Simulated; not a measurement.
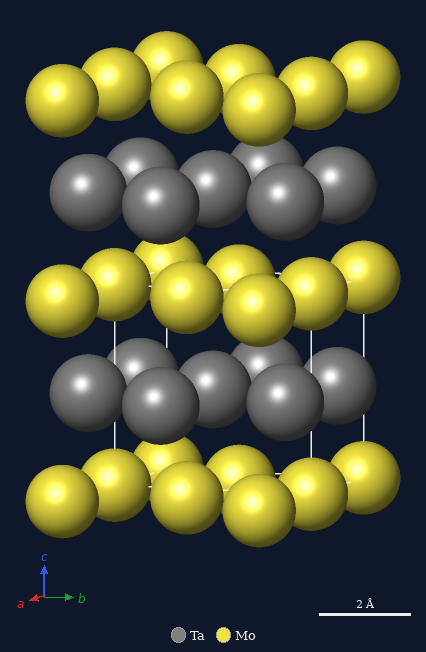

Reference structure: a symmetric starting cell of TaMo. Style: spheres-only. Shown: the conventional cell (2 times the calculation's cell), repeated 2 × 1 × 2 with one cell outlined, slightly off an axis. Lengths and directions refer to the drawn axes.

Computed with DFT r2SCAN, scalar-relativistic, plane waves, PAW. Set-up: plane-wave cutoff 500 eV; k-point mesh 16 × 16 × 10; occupations gaussian; smearing width 0.1 eV; no spin polarisation.

Change: The cell is strained by −1.4 % along a, −3.8 % along c, −5.0 % along b (volume −9.9 %), the atoms keeping their fractional coordinates. No relaxation follows. The starting cell wasn't computed here and needn't be at equilibrium, so pressure and forces aren't due to the change alone.

Input
```yaml
crystal:
  lattice:
    - [1.5871559712, -2.2127178875, 0.0]
    - [1.5871559712, 2.2127178875, 0.0]
    - [0.0, 0.0, 4.2908215819]
  atoms:
    - { symbol: Ta, position: [0.5, 0.5, 0.5] }
    - { symbol: Mo, position: [0.0, 0.0, 0.0] }
basis:
  ecutwfc: 500
kpoints:
  mp_grid: { grid: [16, 16, 10] }
hamiltonian:
  xc: r2scan
scf:
  occupations: { method: gaussian, width: 0.1 }
output:
  forces: true
  stress: true
  eigenvalues: true
```

Run as
```bash
dft run input.yaml --threads 1 --pin off --max-ram 1331MiB --backend cpu --events-out ev --progress --plain --runs-dir out
```

> What is the effect?

The pressure is 29.7 GPa (not all of it need come from the change, since the unchanged cell can be under pressure at this level too). The principal stresses (compression positive) are 32.7 GPa along b, 32.4 GPa along c, 24.1 GPa along a. All forces vanish by symmetry. Among the bonded contacts that change: Ta–Ta 2.831 → 2.723 Å, Mo–Mo 2.831 → 2.723 Å, Mo–Ta 2.750 → 2.669 Å. The space group stays Cmmm (No. 65).

Drawn alike, the variant:

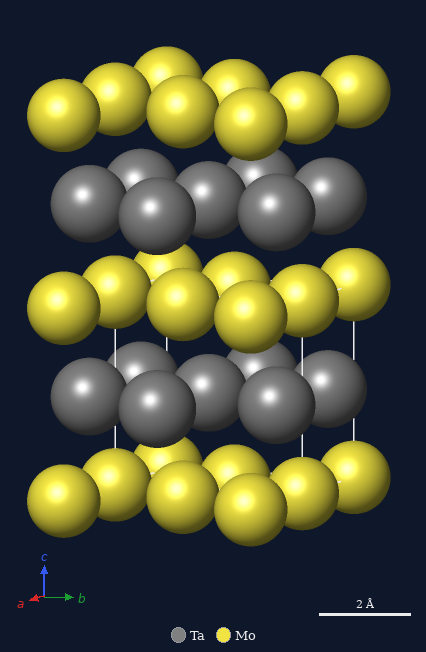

Run time: the r2SCAN single point behind this (2 atoms in its input) took 42 s on one thread (processor not recorded). The program was a development build.
